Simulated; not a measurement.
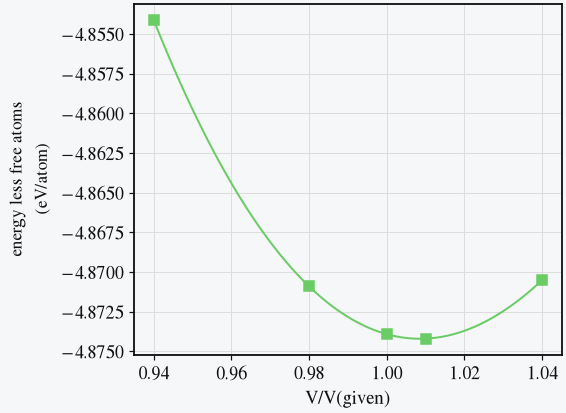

Caption: Energy less free atoms against V/V(given) for Sc, space group Fm-3m (No. 225).

V(given) is 23.41 Å³/atom.

A third-order Birch–Murnaghan fit gives V0 = 23.61 Å³/atom, B0 = 53.8 GPa. The energy less free atoms is −4.8541 eV/atom at V/V(given) 0.94 and −4.8705 eV/atom at 1.04; the lowest computed point is at V/V(given) 1.01 (−4.8742 eV/atom).

Calculation: periodic Kohn-Sham DFT of a crystal at fixed atoms, scaled to the stated factor times the given cell, energy less spherical unpolarised free atoms. Level: PBEsol.

```tsv
setting	value
method	all-electron LAPW
relativity	scalar
k mesh	12×12×12
occupations	Fermi–Dirac
smearing width	0.03 eV
basis error target	0.25 (meV/atom)
nucleus	Gaussian
```

Cell as given: a = 3.211 Å, b = 3.211 Å, c = 3.211 Å, α = 60.00°, β = 60.00°, γ = 60.00°; 1 atom.

Input of one of the runs behind the figure:
```
crystal:
  lattice:
    - [0.0, 2.2705, 2.2705]
    - [2.2705, 0.0, 2.2705]
    - [2.2705, 2.2705, 0.0]
  atoms:
    - { symbol: Sc, position: [0.0, 0.0, 0.0] }
kpoints:
  mp_grid: { grid: [12, 12, 12] }
  band_path:
    path:
      - [0.0, 0.0, 0.0]
      - [0.5, 0.0, 0.5]
      - [0.625, 0.25, 0.625]
      - [0.375, 0.375, 0.75]
      - [0.0, 0.0, 0.0]
      - [0.5, 0.5, 0.5]
      - [0.5, 0.25, 0.75]
      - [0.5, 0.0, 0.5]
    npoints: 14
scf:
  occupations: { method: fermi_dirac, width: 0.03 }
hamiltonian:
  xc: pbesol
  pseudopotentials: { kind: all_electron, lapw: { basis_error: 0.00025 } }
output:
  forces: true
  stress: true
  eigenvalues: true
  fatbands: true
  populations: true
  dos: { projected: true, de: 0.2, e_range: [-14, 8] }
```

Command:
```bash
dft run input.yaml --threads 1 --pin off --max-ram 3072MiB --backend cpu --events-out ev --progress --plain --runs-dir out
```

Time and hardware: 5 timed runs behind this took 2.7 to 3.9 s of wall time each (median 2.8 s), on one thread of Intel Xeon 6975P-C (Granite Rapids). The hosts were shared with other jobs. The program was a development build.
